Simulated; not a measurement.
**C3N4: density, localisation and related maps**

```yaml
crystal:
  lattice:
    - [3.41005, 0.00000, 0.00000]
    - [0.00000, 3.41005, 0.00000]
    - [0.00000, 0.00000, 3.41005]
  atoms:
    - { symbol: N, position: [0.75431, 0.24569, 0.24569] }
    - { symbol: N, position: [0.24569, 0.75431, 0.24569] }
    - { symbol: N, position: [0.75431, 0.75431, 0.75431] }
    - { symbol: N, position: [0.24569, 0.24569, 0.75431] }
    - { symbol: C, position: [0.00000, 0.50000, 0.00000] }
    - { symbol: C, position: [0.50000, 0.00000, 0.00000] }
    - { symbol: C, position: [0.00000, 0.00000, 0.50000] }
```

Space group P-43m; a structure from a database of computed crystals, not necessarily the ambient phase; computed pressure about 17 GPa in this cell.

Computed with Kohn-Sham DFT of a periodic cell, PBE, built-in PAW.

Core electrons are frozen (PAW), and the valence fields are smoothed inside the atomic spheres.

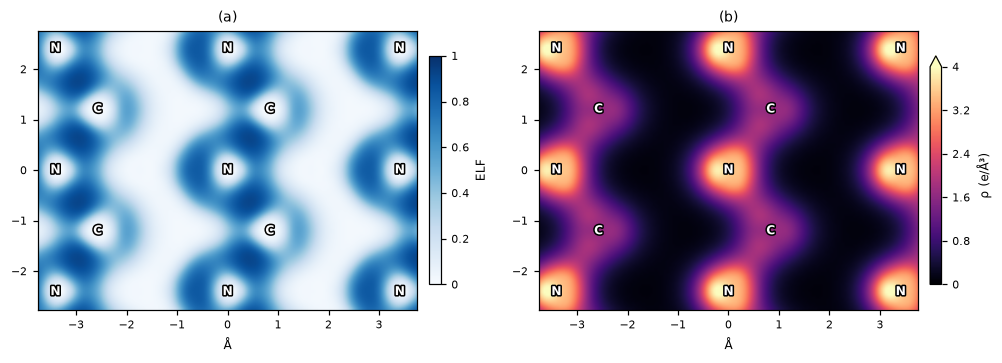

Figure 1. (a) electron localisation function; (b) valence pseudo-density on the (011) plane of the conventional cell.

Question: Read the bonding off the picture.

Answer:
- The plane passes through N and C nuclei.
- C–N (1.47 Å): ρ is about 1.9 e/Å³ halfway; the ELF peaks at about 0.90 between the atoms; localised, covalent bonding.
- Between the atoms the lowest density in this plane is 0.09 e/Å³.

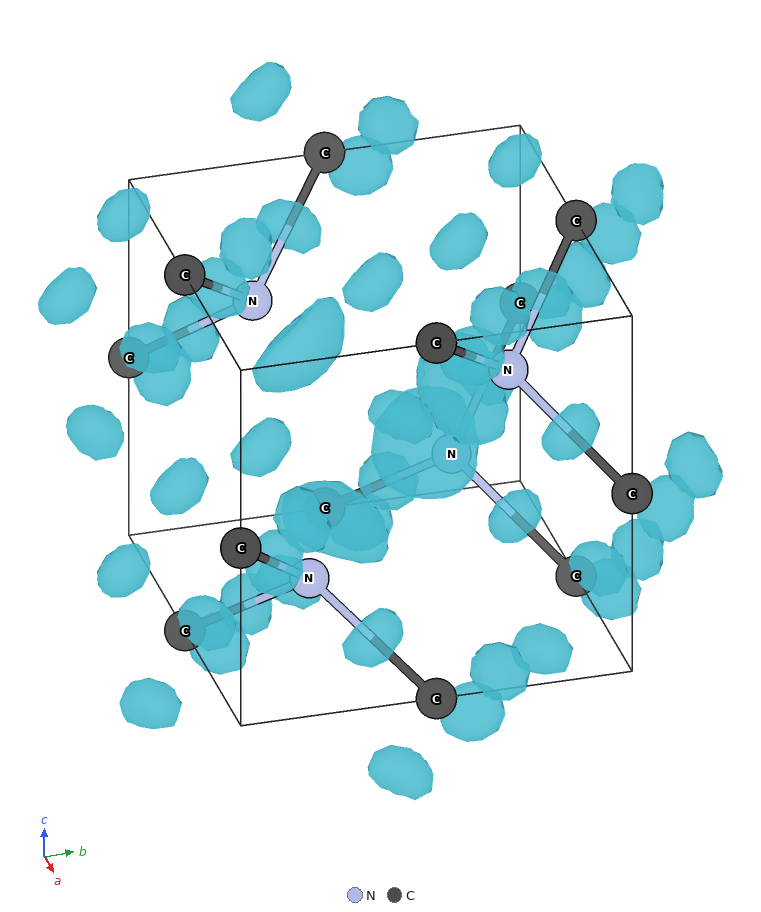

Figure 2. Isosurface of the electron localisation function at 0.85 (cyan), seen at an oblique angle. Core shells and regions of very low density are left out. Sticks mark near contacts.

Question: Describe the localisation domains.

Answer: The surface consists of twelve regions between bonded C–N atoms (shared pairs) and four lobes on N, pointing away from the bonds (lone pairs), counted in one cell of 7 atoms. Any copies at cell faces, edges or corners count once.

Question: Does the calculation make it a metal, or give it a gap?

Answer: It is gapped, with a Kohn–Sham gap of 2.6 eV on the k-point mesh (the band edges may lie off the mesh, which would make the gap smaller).

Time and hardware: the PBE single point behind this (7 atoms in its input) took 1.2 s of wall time on 4 threads of Arm Neoverse V1, with a peak memory of 0.35 GiB. The command was `dft run input.yaml --threads 4 --pin off --max-ram 10240MiB --backend cpu --events-out ev --progress --plain --runs-dir out`. The host was shared with other jobs. The program was a development build.
